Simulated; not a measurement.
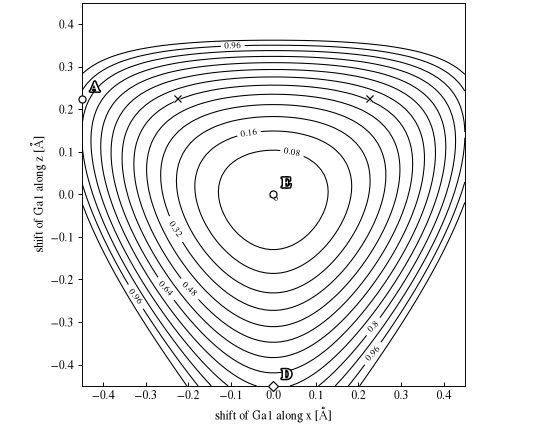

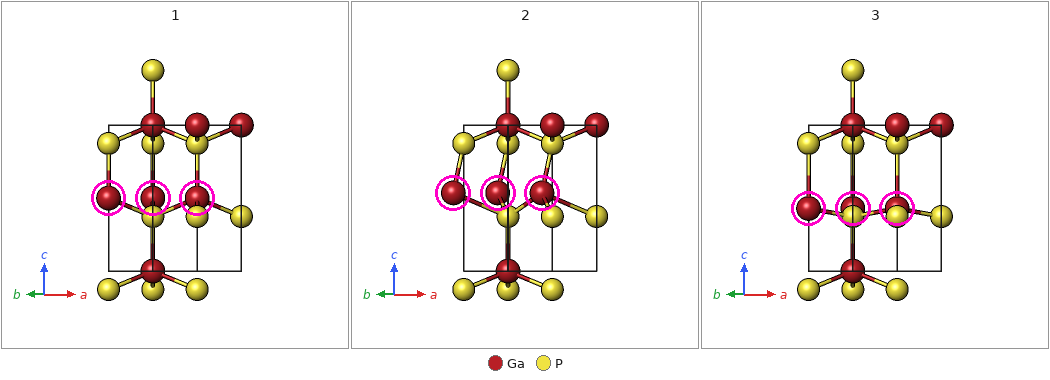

GaP (P6_3mc, No. 186; 4 atoms in the cell). Atom Ga1 is moved over a plane while all other atoms and the cell stay fixed (its periodic images move with it) (x along [1 0 0], y along [1 2 0], z along [0 0 1] of the conventional cell). First axis: shift of Ga1 along x. Second axis: shift of Ga1 along z. The scan uses a 5 × 5 grid; 14 points were computed and 9 follow by symmetry. At 2 points there is no value. Energies: eV per cell, counted from the lowest grid point. The reference cell is the one listed in the database, not relaxed at this level. Level of theory: DFT LDA, scalar-relativistic, plane waves, PAW. Settings: cutoff 420 eV, k-mesh 12×12×4 in the order of the run's cell vectors, gaussian smearing 0.05 eV, no spin polarisation.

The picture shows contour lines labelled in eV (none above 1.04), crosses at grid points without a value, lettered points. Between grid points the surface is interpolated. The numbered pictures are the structures at these points, in random order. Rings mark the moved atoms.

Which structure belongs to which point?

Answer. A is structure 2: shift of Ga1 along x = −0.450 Å, shift of Ga1 along z = 0.225 Å, 0.93 eV; D is structure 3: shift of Ga1 along x = 0.000 Å, shift of Ga1 along z = −0.450 Å, 0.71 eV; E is structure 1: shift of Ga1 along x = 0.000 Å, shift of Ga1 along z = 0.000 Å, 0.00 eV.
